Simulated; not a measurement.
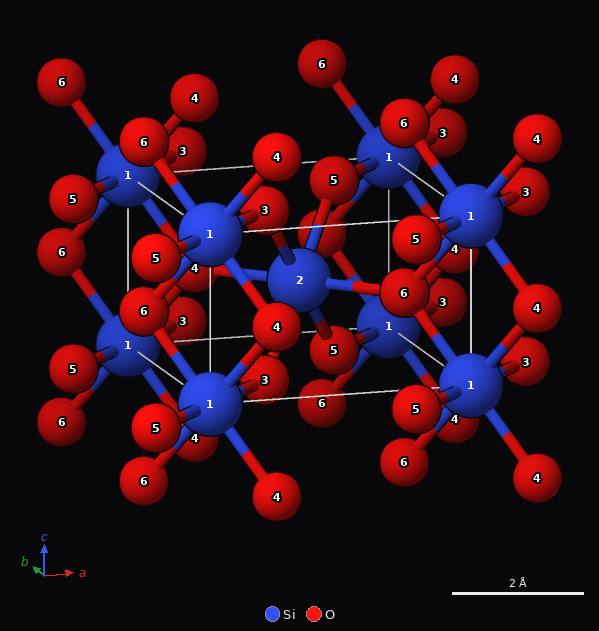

This is a crystal of SiO2 (built on the measured structure type) at its r2SCAN-relaxed geometry. The picture is a ball-and-stick view of the cell of the calculation, seen slightly off an axis.

Level of theory: DFT, PBE, plane waves, PAW. Settings: plane-wave cutoff 420 eV; k-point mesh 6 × 6 × 10; occupations fermi dirac; smearing width 0.02 eV; no spin polarisation.

Now this is done to it. The cell is strained by +1.9 % along c and none across it (volume +1.9 %). The atoms were relaxed with r2SCAN under that strain, and this is a single point on that geometry.

Input file:
```yaml
crystal:
  lattice:
    - [4.185189481, 0.0, 0.0]
    - [0.0, 4.185189481, 0.0]
    - [0.0, 0.0, 2.7190137531]
  atoms:
    - { symbol: Si, position: [0.0, 0.0, 0.0] }
    - { symbol: Si, position: [0.5, 0.5, 0.5] }
    - { symbol: O, position: [0.3060178159, 0.3060178159, 0.0] }
    - { symbol: O, position: [0.1939821841, 0.8060178159, 0.5] }
    - { symbol: O, position: [0.6939821841, 0.6939821841, 0.0] }
    - { symbol: O, position: [0.8060178159, 0.1939821841, 0.5] }
kpoints:
  mp_grid: { grid: [6, 6, 10] }
  band_path:
    path:
      - [0.0, 0.0, 0.0]
      - [0.0, 0.5, 0.0]
      - [0.5, 0.5, 0.0]
      - [0.0, 0.0, 0.5]
      - [0.0, 0.5, 0.5]
      - [0.5, 0.5, 0.5]
    npoints: 1
hamiltonian:
  xc: pbe
scf:
  occupations: { method: fermi_dirac, width: 0.02 }
  n_extra_bands: 5
output:
  forces: true
  stress: true
  eigenvalues: true
```

Command:
```bash
dft run input.yaml --threads 4 --pin off --max-ram 5529MiB --backend cpu --events-out ev --progress --plain --runs-dir out
```

What does the calculation give for the changed structure?

Answer. Among the bonded contacts that change: O–Si 1.760 → 1.779 Å. The space group stays P4_2/mnm (No. 136). The energy falls by 3.4 meV per atom. The pressure goes from 9.6 to 2.7 GPa. The principal stresses (compression positive) are −2.8 GPa along c and 5.4 GPa across it. The largest forces, 0.061 eV/Å, act on O3, O4, O5 and O6; on O4 it points along [1 −1 0].

Drawn alike, the variant:

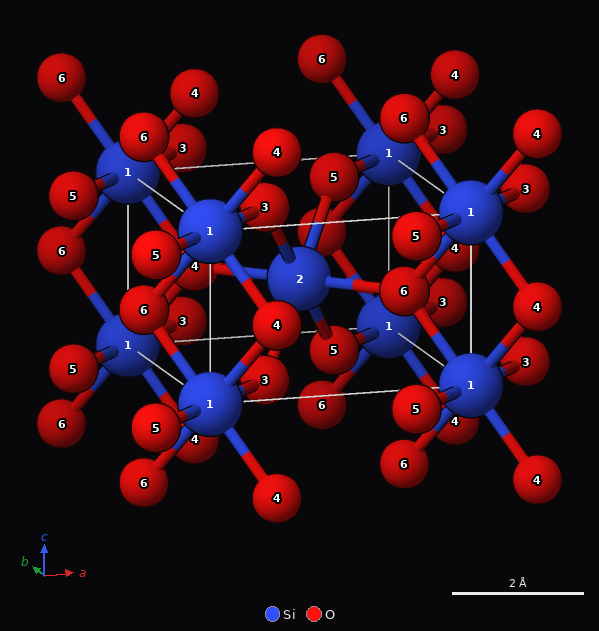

Timing: two timed runs behind this (PBE single point; inputs of 6 atoms) needed 1 s of wall time each, on 4 threads of Arm Neoverse V2. The hosts were shared, so the times are rough. The program was a development build.
